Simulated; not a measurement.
# Ge (Fmmm): further runs

Runs on Ge. Level: PBEsol. Tasks: relaxation of cell and atoms.

All numbers are computed with an electronic-structure code; they aren't measurements. Logs are shortened: lines on timing, memory, paths and dates and some standing lists are left out, and cuts for length are marked.

## Step 1: The structure

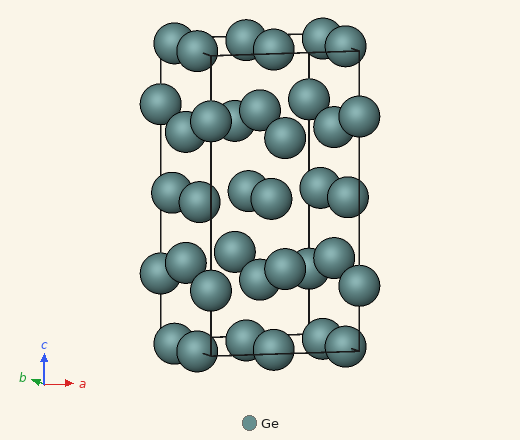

The structure, seen slightly off an axis (germanium teal).

This isn't the form of Ge at room conditions, which is diamond.

## Step 2: Relaxation of cell and atoms, PBEsol, target pressure 10 GPa, at which the enthalpy is minimised

The input, input.yaml:

```yaml
crystal:
  lattice:
    - [0.0, 2.88574, 5.115665]
    - [2.630497, 0.0, 5.115665]
    - [2.630497, 2.88574, 0.0]
  atoms:
    - { symbol: Ge, position: [0.72649, 0.27351, 0.72649] }
    - { symbol: Ge, position: [0.27351, 0.72649, 0.27351] }
    - { symbol: Ge, position: [0.218133, 0.218133, 0.781867] }
    - { symbol: Ge, position: [0.781867, 0.781867, 0.218133] }
hamiltonian:
  xc: pbesol
  pseudopotentials: { kind: paw }
kpoints:
  mp_grid: { grid: [7, 7, 7] }
scf:
  occupations: { method: fermi_dirac, width: 0.05 }
output:
  forces: true
  stress: true
  eigenvalues: true
relax:
  f_tol: 0.01
  max_steps: 40
  cell: { stress_tol: 0.05, p_target: 10.0 }
```

Potentials or basis: built-in PAW.

Started as:

```sh
$ dft run input.yaml --threads 2 --pin off --max-ram 5632MiB --backend cpu --events-out ev --progress --plain --runs-dir out
```

Standard output:

```text
Warning: RAYON_NUM_THREADS=2 ignored (pool sized by the plan → 2); use --threads N
Engine: dft, x86_64-unknown-linux-gnu
Pseudopotentials: kind: paw
Pseudopotential: Ge, paw, valence charge 14, recommended cutoff 420 eV (normal), Ge.paw
Functional definition: PBEsol
  exchange = pbesol_x
  correlation = pbesol_c
Crystal: 4 atoms, lattice volume = 77.665 Å³
Basis set: ecut = 420 eV, 1525 PW (Γ), exchange–correlation on 80×80×54 points (8 copies of the dense FFT grid, shifted against one another)
Bands: 34, of which v1, the nominal top of the filled ones, is band 28 counted from 1 (27 counted from 0)
Symmetry: 8 space group operations
Space group: Fmmm (ITA 69), of the structure as read, at distance tolerance 4.3e-5 Å
k-points: 64 of 343
Non-local potential: Ge, projectors of the file, l = 0: 2, l = 1: 2, l = 2: 3, l = 3: 1
PAW form: soft (Blöchl's): semilocal exchange-correlation on the pseudo side does not see the compensation charge
PAW frozen core: Ge, regenerated for the run's functional, and the local potential with it (the file was generated under x = pbe(κ = 0.804, μ = 0.2195149727645171), c = pbe(β = 0.06672455060314922))
PAW one-centre angular grid: Ge, 590 points (default); XC on 64 Gauss nodes
Initial density: superposition of atomic densities (neutral atoms: chi_scale 0, normalization atom), corrected by the library's trained network
Initial wavefunctions: pseudopotential atomic-orbital guess
Functional: x = pbesol(κ = 0.804, μ = 0.12345679012345678), c = pbesol(β = 0.046)
SCF iter   1: F=—  HF=-17013.279538 eV  |F-HF|=—  |Δ(HF+E_count)|=         —  Δρ=2.11e-3  dr2=2.31e-3  ethr=1.77e-3  ⟨swp⟩=6.0  Hψ=8253  notcnv=0  defer=11
preconditioner: auto → Kerker (q_TF=auto, 2.584 Å⁻¹)  [metal: Δε(μ)=0.056 eV  Ē_g=22.319 eV  σ=0.050 eV  W_gap=0.26  n_scr=28 (ndim 8)  ℏωp=31.5 eV  f_vac=0.000  D(μ)=1.51/eV (n_scr^D=10)]
SCF iter   2: F=—  HF=-17013.276959 eV  |F-HF|=—  |Δ(HF+E_count)|=   2.58e-3  Δρ=1.17e-3  dr2=8.53e-4  ethr=4.12e-6  ⟨swp⟩=2.0  Hψ=4067  notcnv=0  defer=14
SCF iter   3: F=—  HF=-17013.276936 eV  |F-HF|=—  |Δ(HF+E_count)|=   2.27e-5  Δρ=5.25e-4  dr2=2.14e-4  ethr=1.52e-6  ⟨swp⟩=1.0  Hψ=2132  notcnv=0  defer=14
SCF iter   4: F=—  HF=-17013.276919 eV  |F-HF|=—  |Δ(HF+E_count)|=   1.72e-5  Δρ=7.64e-5  dr2=5.26e-6  ethr=3.82e-7  ⟨swp⟩=2.4  Hψ=2763  notcnv=0  defer=14
SCF iter   5: F=—  HF=-17013.276916 eV  |F-HF|=—  |Δ(HF+E_count)|=   3.56e-6  Δρ=4.57e-5  dr2=8.93e-7  ethr=9.39e-9  ⟨swp⟩=2.0  Hψ=3933  notcnv=0  defer=14
SCF iter   6: F=—  HF=-17013.276915 eV  |F-HF|=—  |Δ(HF+E_count)|=   9.55e-7  Δρ=1.54e-5  dr2=9.82e-8  ethr=1.79e-10  ⟨swp⟩=4.6  Hψ=8920  notcnv=0
SCF iter   7: F=-17013.276914 eV  HF=-17013.276914 eV  |F-HF|=2.18e-8  |Δ(HF+E_count)|=   8.55e-8  Δρ=5.75e-6  dr2=1.15e-8  ethr=1.75e-10  ⟨swp⟩=4.0  Hψ=7581  notcnv=0
SCF 1 converged in 7 iterations: F = -17013.276914 eV  dr2 = 1.15e-8
relax step   1: F+E_penalty+E_count = -17013.27691446 eV  Δ(F+E_penalty+E_count) = +0.000e0 eV  max|allowed force component| = 4.292e-2 eV/Å  Δτ_max = 0.0000 Å  P = -3.496 GPa  Ω = 77.665 Å³  (7 SCF iters, dr2 threshold 1.00e-7 eV, accepted)
Crystal: 4 atoms, lattice volume = 67.939 Å³
Basis set: ecut = 420 eV, 1333 PW (Γ), exchange–correlation on 80×80×54 points (8 copies of the dense FFT grid, shifted against one another)
Initial density: handed on by an earlier stage of this run
Initial wavefunctions: those handed on with the density
iter 1 solved again at ethr=1.31e-5 eV; its pass at ethr=3.10e-3 eV (dr2=7.33e-3 eV) is discarded
SCF iter   1: F=—  HF=-17013.197141 eV  |F-HF|=—  |Δ(HF+E_count)|=         —  Δρ=4.46e-3  dr2=7.40e-3  ethr=1.31e-5  ⟨swp⟩=1.9  Hψ=11628  notcnv=0
[... 60 lines left out ...]
preconditioner: auto → Kerker (q_TF=auto, 2.652 Å⁻¹)  [metal: Δε(μ)=0.058 eV  Ē_g=23.024 eV  σ=0.050 eV  W_gap=0.27  n_scr=28 (ndim 8)  ℏωp=34.1 eV  f_vac=0.000  D(μ)=1.19/eV (n_scr^D=2)]
SCF iter   2: F=—  HF=-17013.126928 eV  |F-HF|=—  |Δ(HF+E_count)|=   2.05e-6  Δρ=6.79e-5  dr2=1.61e-6  ethr=7.13e-9  ⟨swp⟩=1.0  Hψ=2176  notcnv=0
SCF iter   3: F=—  HF=-17013.126928 eV  |F-HF|=—  |Δ(HF+E_count)|=   1.43e-7  Δρ=1.21e-5  dr2=7.86e-8  ethr=2.87e-9  ⟨swp⟩=2.2  Hψ=3980  notcnv=0
SCF iter   4: F=-17013.126928 eV  HF=-17013.126928 eV  |F-HF|=1.53e-9  |Δ(HF+E_count)|=   7.08e-8  Δρ=5.76e-6  dr2=9.81e-9  ethr=9.84e-11  ⟨swp⟩=4.0  Hψ=6589  notcnv=0
SCF 7 converged in 4 iterations: F = -17013.126928 eV  dr2 = 9.81e-9
relax step   7: F+E_penalty+E_count = -17013.12692759 eV  Δ(F+E_penalty+E_count) = -7.981e-4 eV  max|allowed force component| = 7.517e-4 eV/Å  Δτ_max = 0.0015 Å  P = +10.006 GPa  Ω = 66.330 Å³  energy of the carried Pulay correction = +2.151e-3 eV  (4 SCF iters, dr2 threshold 5.51e-8 eV, accepted)
Basis set: ecut = 420 eV, 1295 PW (Γ), exchange–correlation on 80×80×50 points (8 copies of the dense FFT grid, shifted against one another)
Initial wavefunctions: pseudopotential atomic-orbital guess (no wavefunctions were taken with the density)
iter 1 solved again at ethr=1.37e-7 eV; its pass at ethr=3.10e-3 eV (dr2=7.68e-5 eV) is discarded
SCF iter   1: F=—  HF=-17013.124293 eV  |F-HF|=—  |Δ(HF+E_count)|=         —  Δρ=1.04e-4  dr2=1.66e-6  ethr=1.37e-7  ⟨swp⟩=2.8  Hψ=12701  notcnv=0
preconditioner: auto → Kerker (q_TF=auto, 2.652 Å⁻¹)  [metal: Δε(μ)=0.059 eV  Ē_g=23.024 eV  σ=0.050 eV  W_gap=0.27  n_scr=28 (ndim 8)  ℏωp=34.1 eV  f_vac=0.000  D(μ)=1.19/eV (n_scr^D=2)]
SCF iter   2: F=—  HF=-17013.124290 eV  |F-HF|=—  |Δ(HF+E_count)|=   3.45e-6  Δρ=1.09e-4  dr2=3.49e-6  ethr=2.96e-9  ⟨swp⟩=2.0  Hψ=3973  notcnv=0
SCF iter   3: F=—  HF=-17013.124291 eV  |F-HF|=—  |Δ(HF+E_count)|=   5.72e-7  Δρ=4.48e-5  dr2=6.91e-7  ethr=2.96e-9  ⟨swp⟩=3.0  Hψ=4132  notcnv=0
SCF iter   4: F=—  HF=-17013.124290 eV  |F-HF|=—  |Δ(HF+E_count)|=   3.99e-7  Δρ=6.48e-6  dr2=2.48e-8  ethr=1.23e-9  ⟨swp⟩=2.0  Hψ=3974  notcnv=0
SCF iter   5: F=—  HF=-17013.124290 eV  |F-HF|=—  |Δ(HF+E_count)|=   1.46e-8  Δρ=1.02e-6  dr2=5.84e-10  ethr=4.42e-11  ⟨swp⟩=2.0  Hψ=3973  notcnv=0
SCF iter   6: F=-17013.124290 eV  HF=-17013.124290 eV  |F-HF|=7.28e-12  |Δ(HF+E_count)|=  2.15e-10  Δρ=1.87e-7  dr2=2.42e-11  ethr=1.00e-12  ⟨swp⟩=3.0  Hψ=8278  notcnv=0
SCF 8 converged in 6 iterations: F = -17013.124290 eV  dr2 = 2.42e-11
relax step   8: F+E_penalty+E_count = -17013.12429019 eV  Δ(F+E_penalty+E_count) = +2.637e-3 eV  max|allowed force component| = 8.028e-4 eV/Å  Δτ_max = 0.0000 Å  P = +10.016 GPa  Ω = 66.330 Å³  stress off target by 3.19e-2 GPa  SCF on the basis re-selected at this cell (its energy is not comparable with the rows above)  (6 SCF iters)
basis re-selected at this cell: Δ(F+E_penalty+E_count) = +2.637e-3 eV, ΔP = +0.010 GPa vs the last step (what re-selecting the basis moved, of the pressure what is left beyond the Pulay correction that the steps carried, after the strain that the cell walked since its last selection, with what the two solves' SCF thresholds leave and, on support functions, any second-order correction that the steps lacked; it is no measure of the basis error at this ecutwfc). The dense FFT grid was sized anew with the basis: this SCF ran on 40×40×25 points, the steps before it on 40×40×27, so part of this shift can come from that change (see relax.cell in the input reference). This SCF's stress stands 3.19e-2 GPa from its target on what of the cell is left free (relax.cell.stress_tol is 5.00e-2 GPa) and its largest allowed force component is 8.03e-4 eV/Å (relax.f_tol is 1.00e-2 eV/Å): within both
SCF converged after 6 iterations
Free energy (F): -17013.124290 eV
Harris-Foulkes:  -17013.124290 eV  (|F-HF|=7.28e-12)
Internal energy: -17013.114238 eV  (E = F + TS)
E sigma→0 (E₀):  -17013.119264 eV
Entropy (-TS):   -0.010052 eV (-2.513 meV/atom)
Fermi energy:    12.809040 eV
--- Per-component energies (eV) ---
  E_band       = -359.209069
  E_kinetic    = 451.638135
  E_local      = -8221.937761  (includes V_loc(G=0)·N_el)
  E_nonlocal   = 1675.559595
  E_hartree    = 3620.597382
  E_xc         = -304.541954
  E_vxc        = -264.826439  (∫ρ·V_xc dr)
  E_paw        = -7909.916682  (= ΣΔE_a)
  E_vpaw       = -1240.838993  (= ΣTr[D̂ρ^β])
  E_aug_tail   = 0.001372  (compensation charges beyond the density's cutoff)
  E_ewald      = -6328.186070
  E_core_change = 3.671745  (= ΣΔE_core)
  E_smearing   = -0.010052  (= −TS)
  E_closure    = 0.000000  (closes the sum)
  Σ components = -17013.124290   (vs F -17013.124290, Δ=0.00e0)
--- Forces (eV/Å), atoms counted from 1 ---
  atom   1  Ge     0.00000000    -0.00012572     0.00000000
  atom   2  Ge     0.00000000     0.00012572     0.00000000
  atom   3  Ge     0.00000000     0.00000000    -0.00080276
  atom   4  Ge     0.00000000     0.00000000     0.00080276
  max |Σ_I F_I| component: 1.08e-19 eV/Å
--- Stress (GPa, compression-positive) ---
       10.031892       0.000000       0.000000
        0.000000      10.025979       0.000000
        0.000000       0.000000       9.991248
  P = ⅓ Tr σ = 10.0164 GPa (100.164 kbar)
--- Band table (eV; the first three rows and the last of 64) ---
  k-point 0: bands = ["-12.0438", "-11.9936", "-11.9321", "-11.9208", "-11.9148", "-11.9120", "-11.8927", "-11.8852", "-11.8529", "-11.8189", "-11.7985", "-11.7672", "-11.7058", "-11.7017", "-11.6949", "-11.6862", "-11.6837", "-11.6767", "-11.5908", "-11.5702", "-1.4778", "4.3120", "6.2044", "9.5296", "9.8303", "10.0568", "10.3257", "10.5490", "10.7001", "15.6776", "16.0671", "17.2174", "20.3089", "20.7741"]
  k-point 1: bands = ["-12.0257", "-11.9813", "-11.9300", "-11.9131", "-11.9093", "-11.9028", "-11.8916", "-11.8707", "-11.8459", "-11.8147", "-11.7912", "-11.7741", "-11.7127", "-11.7096", "-11.7033", "-11.6951", "-11.6906", "-11.6852", "-11.6052", "-11.5893", "-1.2253", "4.1559", "6.6815", "7.4932", "8.2484", "10.3035", "10.7199", "11.9127", "12.1281", "15.9688", "16.7026", "17.3097", "18.9338", "19.6586"]
  k-point 2: bands = ["-11.9759", "-11.9467", "-11.9305", "-11.9061", "-11.8852", "-11.8837", "-11.8699", "-11.8373", "-11.8289", "-11.8039", "-11.7918", "-11.7711", "-11.7379", "-11.7330", "-11.7248", "-11.7144", "-11.7132", "-11.7045", "-11.6481", "-11.6324", "-0.4676", "4.0932", "4.7325", "6.5670", "8.4619", "10.5809", "11.4838", "13.2093", "13.7793", "14.2958", "16.4197", "16.9471", "18.5703", "19.0616"]
  k-point 63: bands = ["-12.0066", "-11.9670", "-11.9140", "-11.8931", "-11.8888", "-11.8731", "-11.8680", "-11.8573", "-11.8269", "-11.8071", "-11.8021", "-11.7708", "-11.7496", "-11.7438", "-11.7375", "-11.7340", "-11.6969", "-11.6943", "-11.6184", "-11.5935", "0.2807", "0.5103", "6.1402", "8.7408", "10.2911", "11.6812", "13.3196", "13.3332", "13.8191", "14.1408", "15.3570", "16.4913", "17.7082", "17.8708"]
--- Relaxed structure (7 steps of the walk, 6 accepted, 1 SCFs on fresh bases) ---
  F+E_penalty+E_count = -17013.12429019 eV   max|allowed force component| = 8.028e-4 eV/Å   (the final SCF, on the basis selected at the relaxed cell)
  cell:  # Å, volume = 66.3305 Å³
    - [0.0, 2.7580157995904795, 4.763082327020754]
    - [2.5246338475707577, 0.0, 4.763082327020754]
    - [2.5246338475707577, 2.7580157995904795, 0.0]
  atoms:
    - { symbol: Ge, position: [0.7300864511873885, 0.26991354881261154, 0.7300864511873884] }
    - { symbol: Ge, position: [0.26991354881261154, 0.7300864511873885, 0.26991354881261154] }
    - { symbol: Ge, position: [0.22864612657421224, 0.22864612657421224, 0.7713538734257878] }
    - { symbol: Ge, position: [0.7713538734257878, 0.7713538734257878, 0.22864612657421224] }
```

Run time: 19 s. Hardware: 2 threads of Intel Xeon 6975P-C (Granite Rapids), shared host; peak memory 0.51 GiB.

What came out:

* Free energy: -17013.1243 eV
* Relaxed volume: 16.58 Å³/atom
* Relaxed cell: a = 5.504 Å, b = 5.391 Å, c = 3.739 Å, α = 71.57°, β = 68.31°, γ = 40.13°
* Space group after relaxing (to 0.05 Å): Fmmm (No. 69)
* Energy change on relaxing (the enthalpy is what falls): +38.2 meV/atom
* Ionic steps: 7
* Pressure after relaxing: 10.0 GPa
* Band gap on the k mesh: none (metal or under the smearing width)

Step by step:
```
step  energy change (eV)  largest force (eV/Å)  volume (Å³)
   1              0.0000                0.0429        77.67
   2              0.0775                0.1348        67.94
   3              0.1825                0.0954        65.91
   4              0.1549                0.0585        66.30
   5              0.1508                0.0050        66.32
   6              0.1500                0.0008        66.33
   7              0.1526                0.0008        66.33
```

Final structure:
```
Ge
1.0
     0.00000    2.75802    4.76308
     2.52463    0.00000    4.76308
     2.52463    2.75802    0.00000
Ge
4
Direct
  0.73009 0.26991 0.73009
  0.26991 0.73009 0.26991
  0.22865 0.22865 0.77135
  0.77135 0.77135 0.22865
```

Levels at points of the mesh, in eV from the Fermi level:
```
           k point  band 24  band 25  band 26  band 27  band 28  band 29  band 30  band 31  band 32  band 33
(0.00, 0.00, 0.00)    -3.28    -2.98    -2.75    -2.48    -2.26    -2.11     2.87     3.26     4.41     7.50
```

Caveat: the plane-wave basis is chosen anew once the cell has moved, so the energies of steps on either side of that aren't comparable; the PAW data sets come from PBE, with cores solved anew for the run's functional, which leaves a small shift of forces and pressure.

## Step 3: Relaxation of cell and atoms, PBEsol, target pressure 20 GPa, at which the enthalpy is minimised

Edit input.yaml of step 2 so:

```diff
@@ -24,2 +24,2 @@
   max_steps: 40
-  cell: { stress_tol: 0.05, p_target: 10.0 }
+  cell: { stress_tol: 0.05, p_target: 20.0 }
```

Potentials or basis: built-in PAW.

Started as:

```sh
$ dft run input.yaml --threads 2 --pin off --max-ram 5632MiB --backend cpu --events-out ev --progress --plain --runs-dir out
```

It took 26 s on 2 threads of Intel Xeon 6975P-C (Granite Rapids), shared host; peak memory 0.51 GiB.

Results (log left out):

```
Free energy                                            : -17012.7097 eV
Relaxed volume                                         : 15.45 Å³/atom
Relaxed cell                                           : a = 5.369 Å, b = 5.265 Å, c = 3.653 Å, α = 71.45°, β = 68.38°, γ = 40.17°
Space group after relaxing (to 0.05 Å)                 : Fmmm (No. 69)
Energy change on relaxing (the enthalpy is what falls) : +141.8 meV/atom
Ionic steps                                            : 9
Pressure after relaxing                                : 20.0 GPa
Largest force after relaxing                           : 0.009 eV/Å
Band gap on the k mesh                                 : none (metal or under the smearing width)
```

Forces on the atoms (eV/Å):
```
Ge   0.000 -0.009  0.000
Ge   0.000  0.009  0.000
Ge   0.000  0.000 -0.001
Ge   0.000  0.000  0.001
```

The path:
```
step  energy change (eV)  largest force (eV/Å)  volume (Å³)
   1              0.0000                0.0429        77.67
   2              0.1071                0.1537        67.44
   3              0.7645                0.1812        60.46
   4              0.5535                0.0216        61.98
   5              0.5727                0.0196        61.79
   6              0.5727                0.0305        61.75
   7              0.5668                0.0223        61.79
   8              0.5635                0.0094        61.81
   9              0.5673                0.0094        61.81
```

Final structure:
```
Ge
1.0
     0.00000    2.68841    4.64729
     2.47370    0.00000    4.64729
     2.47370    2.68841    0.00000
Ge
4
Direct
  0.73337 0.26663 0.73337
  0.26663 0.73337 0.26663
  0.23206 0.23206 0.76794
  0.76794 0.76794 0.23206
```

Levels at points of the mesh, in eV from the Fermi level:
| k point | band 26 | band 27 | band 28 | band 29 | band 30 | band 31 |
| --- | --- | --- | --- | --- | --- | --- |
| (0.00, 0.00, 0.00) | -2.80 | -2.78 | -2.43 | -2.31 | 2.80 | 3.08 |

Caveat: the volume moved by over 15 % within the run, which can make the end points rough; the plane-wave basis is chosen anew once the cell has moved, so the energies of steps on either side of that aren't comparable; the PAW data sets come from PBE, with cores solved anew for the run's functional, which leaves a small shift of forces and pressure.

## Step 4: Relaxation of cell and atoms, PBEsol, target pressure 30 GPa, at which the enthalpy is minimised

Edit input.yaml of step 3 so:

```diff
@@ -24,2 +24,2 @@
   max_steps: 40
-  cell: { stress_tol: 0.05, p_target: 20.0 }
+  cell: { stress_tol: 0.05, p_target: 30.0 }
```

Started as:

```sh
$ dft run input.yaml --threads 2 --pin off --max-ram 5632MiB --backend cpu --events-out ev --progress --plain --runs-dir out
```

It took 22 s on 2 threads of Intel Xeon 6975P-C (Granite Rapids), shared host; peak memory 0.51 GiB.

The run converged. Its results:

```
Free energy                                            : -17012.1996 eV
Relaxed volume                                         : 14.63 Å³/atom
Relaxed cell                                           : a = 5.267 Å, b = 5.167 Å, c = 3.589 Å, α = 71.38°, β = 68.39°, γ = 40.22°
Space group after relaxing (to 0.05 Å)                 : Fmmm (No. 69)
Energy change on relaxing (the enthalpy is what falls) : +269.3 meV/atom
Ionic steps                                            : 10
Pressure after relaxing                                : 30.0 GPa
Largest force after relaxing                           : 0.005 eV/Å
Band gap on the k mesh                                 : none (metal or under the smearing width)
```

Forces in eV/Å, atoms in the order of the input:
```
Ge   0.000 -0.001  0.000
Ge   0.000  0.001  0.000
Ge   0.000  0.000  0.005
Ge   0.000  0.000 -0.005
```

The path:
```
step  energy change (eV)  largest force (eV/Å)  volume (Å³)
   1              0.0000                0.0429        77.67
   2              0.1194                0.1648        67.25
   3              1.0401                0.2939        58.90
   4              1.0864                0.0642        58.54
   5              1.0824                0.0151        58.49
   6              1.0798                0.0277        58.49
   7              1.0820                0.0269        58.47
   8              1.0736                0.0110        58.51
   9              1.0728                0.0053        58.51
  10              1.0773                0.0053        58.51
```

Final structure:
```cif
data_structure
_symmetry_space_group_name_H-M 'P 1'
_symmetry_Int_Tables_number 1
_cell_length_a 5.2666
_cell_length_b 5.1669
_cell_length_c 3.5887
_cell_angle_alpha 71.383
_cell_angle_beta 68.395
_cell_angle_gamma 40.222
_cell_volume 58.51
loop_
_atom_site_label
_atom_site_type_symbol
_atom_site_fract_x
_atom_site_fract_y
_atom_site_fract_z
_atom_site_occupancy
Ge1 Ge 0.73466 0.26534 0.73466 1
Ge2 Ge 0.26534 0.73466 0.26534 1
Ge3 Ge 0.23351 0.23351 0.76649 1
Ge4 Ge 0.76649 0.76649 0.23351 1
```

Levels at points of the mesh, in eV from the Fermi level:
```
           k point  band 25  band 26  band 27  band 28  band 29  band 30  band 31  band 32
(0.00, 0.00, 0.00)    -3.01    -2.78    -2.62    -2.58    -2.48     2.70     2.93     4.90
```

Caveat: the volume moved by over 15 % within the run, which can make the end points rough; the plane-wave basis is chosen anew once the cell has moved, so the energies of steps on either side of that aren't comparable; the PAW data sets come from PBE, with cores solved anew for the run's functional, which leaves a small shift of forces and pressure.

## Step 5: Overview

```csv
cell,target pressure (GPa),gap on the mesh (eV),pressure (GPa),largest force (eV/Å)
relaxed to 10 GPa,10,none,10.0,-
relaxed to 20 GPa,20,none,20.0,0.01
relaxed to 30 GPa,30,none,30.0,0.01
```

Alike in all rows: task relaxation of cell and atoms; level PBEsol; potentials or basis built-in PAW; no spin polarisation; k mesh 7 × 7 × 7; cutoff (eV) 420; smearing fermi-dirac 0.05 eV.

Caveats: the plane-wave basis is chosen anew once the cell has moved, so the energies of steps on either side of that aren't comparable; the PAW data sets come from PBE, with cores solved anew for the run's functional, which leaves a small shift of forces and pressure; the volume moved by over 15 % within the run, which can make the end points rough (some runs).

Total energies depend on the potentials used, so only differences within one code and one set of settings carry meaning.
